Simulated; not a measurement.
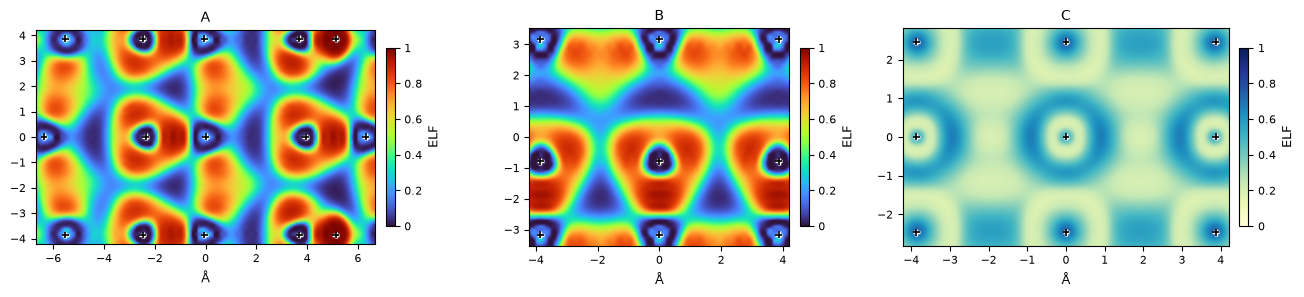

The ELF of 3 systems, each on a plane through atoms (crosses mark nuclei in the plane).

Method: DFT PBEsol, scalar-relativistic, plane waves, PAW.

System 1: AlP, the (010) plane of the conventional cell. Space group P6₃mc; a cell that goes back to a database of computed crystals (as listed there, or changed since), not necessarily the ambient phase.

```yaml
crystal:
  lattice:
    - [3.86169, 0.00000, 0.00000]
    - [-1.93084, 3.34432, 0.00000]
    - [0.00000, 0.00000, 6.33963]
  atoms:
    - { symbol: Al, position: [0.33333, 0.66667, 0.00009] }
    - { symbol: Al, position: [0.66667, 0.33333, 0.50009] }
    - { symbol: P, position: [0.33333, 0.66667, 0.37491] }
    - { symbol: P, position: [0.66667, 0.33333, 0.87491] }
```

System 2: Al16P16H (cell charge +1, with a compensating background) (cell with a defect), the (11̄0) plane of the calculation cell. 

```yaml
crystal:
  lattice:
    - [3.86169, 6.68864, 0.00000]
    - [3.86169, -6.68864, 0.00000]
    - [0.00000, 0.00000, -12.67926]
  atoms:
    - { symbol: Al, position: [0.17712, 0.33674, 0.50006] }
    - { symbol: Al, position: [0.17848, 0.33527, 0.99818] }
    - { symbol: Al, position: [0.17728, 0.83927, 0.49994] }
    - { symbol: Al, position: [0.17825, 0.84258, 0.99812] }
    - { symbol: Al, position: [0.67458, 0.33657, 0.49992] }
    - { symbol: Al, position: [0.67124, 0.33553, 0.99815] }
    - { symbol: Al, position: [0.67620, 0.83756, 0.49631] }
    - { symbol: Al, position: [0.67575, 0.83796, 0.06494] }
    - { symbol: Al, position: [0.33409, 0.66657, 0.25299] }
    - { symbol: Al, position: [0.33325, 0.66604, 0.74510] }
    - { symbol: Al, position: [0.34282, 0.17092, 0.24971] }
    - { symbol: Al, position: [0.34290, 0.17084, 0.74829] }
    - { symbol: Al, position: [0.84715, 0.66667, 0.25303] }
    - { symbol: Al, position: [0.84767, 0.66606, 0.74452] }
    - { symbol: Al, position: [0.84724, 0.17973, 0.25299] }
    - { symbol: Al, position: [0.84766, 0.18051, 0.74506] }
    - { symbol: P, position: [0.17785, 0.33596, 0.31387] }
    - { symbol: P, position: [0.17651, 0.33716, 0.81167] }
    - { symbol: P, position: [0.17786, 0.84090, 0.31379] }
    - { symbol: P, position: [0.17633, 0.83812, 0.81158] }
    - { symbol: P, position: [0.67286, 0.33595, 0.31378] }
    - { symbol: P, position: [0.67561, 0.33741, 0.81160] }
    - { symbol: P, position: [0.67612, 0.83768, 0.30496] }
    - { symbol: P, position: [0.67632, 0.83745, 0.79055] }
    - { symbol: P, position: [0.33055, 0.66508, 0.06510] }
    - { symbol: P, position: [0.34323, 0.67103, 0.55878] }
    - { symbol: P, position: [0.34273, 0.17106, 0.06257] }
    - { symbol: P, position: [0.34297, 0.17089, 0.56246] }
    - { symbol: P, position: [0.84846, 0.66534, 0.06514] }
    - { symbol: P, position: [0.84288, 0.67096, 0.55831] }
    - { symbol: P, position: [0.84868, 0.18317, 0.06513] }
    - { symbol: P, position: [0.84279, 0.17058, 0.55874] }
    - { symbol: H, position: [0.67829, 0.83585, 0.90397] }
```

System 3: SiNi2, the (100) plane of the conventional cell. Space group P6₃/mmc; computed without spin polarisation.

Q: Which map belongs to which system?

A: Panel A is system 2, Al16P16H: the plane holds Al, P and H. P–H (1.44 Å): the ELF climbs to about 1 towards the hydrogen, as it does in any bond to H (a covalent bond by its length). Panel B is system 1, AlP: the plane holds Al and P. Al–P (2.38 Å): the ELF peaks at about 0.95 between the atoms (a covalent bond). Panel C is system 3, SiNi2: the plane holds Si and Ni. Si–Ni (2.46 Å): the ELF peaks at about 0.60 in the valence shell of Si, 0.9 Å from its nucleus, and is about 0.40 at the midpoint.

Wall times: PBEsol cell relaxation (2 runs, 4 to 6 atoms), 9.2 to 70 s each on 1 to 4 threads; PBEsol relaxation (33 atoms), 3.4 min on 4 threads. They ran on various Arm Neoverse and Intel Xeon processors. Launch command of the longest: `dft run input.yaml --threads 4 --pin off --max-ram 8192MiB --backend cpu --events-out ev --progress --plain --runs-dir out`. The times give a sense of scale, and aren't a controlled comparison. The hosts were shared with other jobs. The program was a development build.
